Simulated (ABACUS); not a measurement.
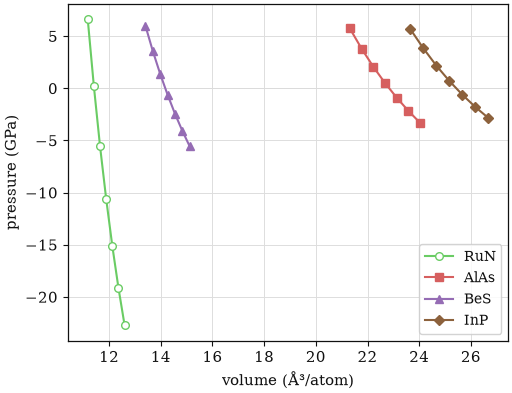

The picture above shows the pressure against volume, with one curve for each compound, for AlAs, BeS, InP and RuN (all in space group F-43m (No. 216)).

Calculation (ABACUS 3.10.1): DFT in plane waves or numerical atomic orbitals with pseudopotentials, no spin polarisation; energies at scaled volumes of the given cell, shape and fractions fixed, counted from the fit's minimum, third-order Birch-Murnaghan fit. Level: PBEsol.

occupations Fermi–Dirac; smearing width 0.05 eV; potentials PseudoDojo NC SR 0.4.1 PBEsol standard.

Settings that differ: RuN: density cutoff 4570 eV, wave cutoff 1140 eV, k mesh 10×10×10; AlAs: density cutoff 4570 eV, wave cutoff 1140 eV, k mesh 8×8×8; BeS: density cutoff 4840 eV, wave cutoff 1210 eV, k mesh 9×9×9; InP: density cutoff 3860 eV, wave cutoff 966 eV, k mesh 8×8×8.

**Order the curves by fitted equilibrium volume, smallest first.**

RuN 11.420, BeS 14.171, AlAs 22.837, InP 25.429 Å³/atom.

**Order the curves by fitted bulk modulus, smallest first.**

InP 66.5, AlAs 72.0, BeS 97.2, RuN 289.9 GPa.

The computed values:

RuN:
| volume (Å³/atom) | pressure (GPa) |
| --- | --- |
| 11.17 | 6.60 |
| 11.41 | 0.17 |
| 11.65 | −5.56 |
| 11.89 | −10.61 |
| 12.12 | −15.13 |
| 12.36 | −19.15 |
| 12.60 | −22.73 |

AlAs:
| volume (Å³/atom) | pressure (GPa) |
| --- | --- |
| 21.31 | 5.74 |
| 21.77 | 3.81 |
| 22.22 | 2.07 |
| 22.67 | 0.51 |
| 23.13 | −0.90 |
| 23.58 | −2.17 |
| 24.04 | −3.32 |

BeS:
| volume (Å³/atom) | pressure (GPa) |
| --- | --- |
| 13.40 | 5.99 |
| 13.69 | 3.57 |
| 13.98 | 1.38 |
| 14.26 | −0.61 |
| 14.55 | −2.43 |
| 14.83 | −4.07 |
| 15.12 | −5.56 |

InP:
| volume (Å³/atom) | pressure (GPa) |
| --- | --- |
| 23.66 | 5.67 |
| 24.16 | 3.83 |
| 24.66 | 2.17 |
| 25.17 | 0.70 |
| 25.67 | −0.62 |
| 26.17 | −1.80 |
| 26.68 | −2.85 |

Time and hardware: 32 timed runs behind this (PBEsol equation of state; inputs of 2 atoms) needed 2.7 to 46 s of wall time each (median 4.5 s), on 4 MPI ranks of various AMD EPYC and Intel Xeon processors. Launch command: `OMP_NUM_THREADS=1 mpirun -np 4 abacus > log`. The hosts were shared with other jobs, which can slow a run.
